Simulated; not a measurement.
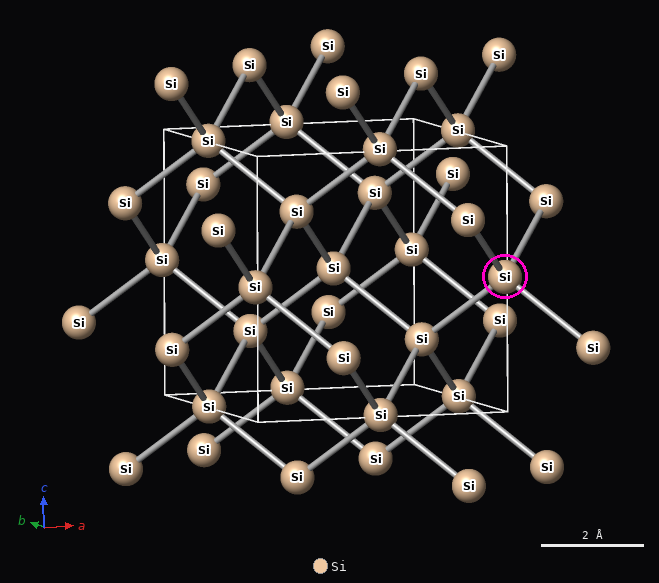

Drawn in the ball-and-stick manner and seen slightly off an axis. The wireframe shows the drawn cell (a repeat of the simulation cell). Outside the box, the atoms bonded to those within are drawn.

The lattice constants are a = 5.241 Å, b = 5.336 Å, c = 5.268 Å, α = 89.49°, β = 89.85°, γ = 90.12°.

The composition is Si.

Is the bonded network molecular, chain-like, layered or three-dimensional?

Answer. The bonds build a three-dimensional framework.

What element is marked by the ring, and how is it coordinated?

Answer. It is a silicon atom, bonded to four Si in a tetrahedral arrangement at about 2.2 to 2.3 Å.

From which higher-symmetry structure does this one deviate slightly?

Answer. Strictly the space group is P-1 (No. 2, within 0.01 Å). It is a distorted form of a face-centred cubic structure, space group Fd-3m (No. 227) within 0.25 Å: diamond.

The starting point was a measured structure from the Crystallography Open Database. The cell was then strained or its atoms displaced on purpose. It was run through an electronic-structure code as a DFT input.

At this level of theory the cell isn't at rest (compressed, at 12 GPa and force components up to 1.0 eV/Å), so its distances can differ from those at equilibrium, the more so the softer the solid.

Run time: the PBE single point behind this (2 atoms in its input) took 24 s of wall time on one thread (processor not recorded). Launch command: `dft run input.yaml --threads 1 --pin off --max-ram 1331MiB --backend cpu --events-out ev --progress --plain --runs-dir out`. The program was a development build.
